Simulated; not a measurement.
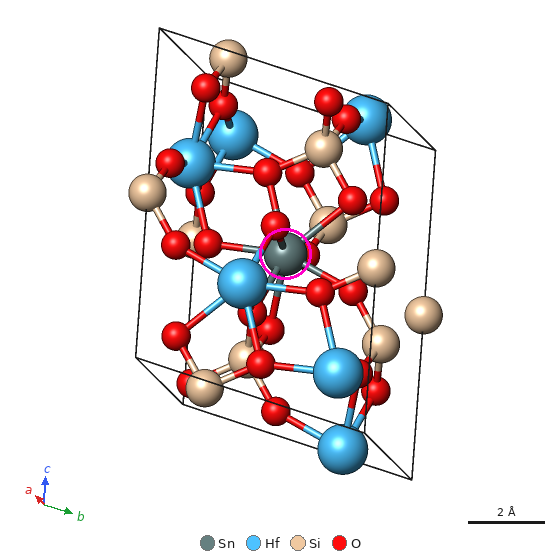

Ball-and-stick drawing of the structure, looking from a general direction. Atoms at the boundary of the supercell (the box) are drawn once for each face, edge or corner they touch. The host is HfSiO4, in a cell of 36 sites, and the cell is neutral. A ring marks the defect's site.

### What imperfection does the supercell contain?

Tin on a hafnium site (a substitutional impurity). It is bonded to eight O at about 2.1 to 2.3 Å. Not all metal-metal contacts are counted.

The atoms were relaxed in the host's cell with the program, DFT PBEsol, scalar-relativistic, plane waves, PAW.

Timing: the PBEsol relaxation behind this (36 atoms in its input) took 15 s of wall time on 8 threads of Arm Neoverse V2, with a peak memory of 1.6 GiB. The machine was shared with other jobs. The program was a development build.
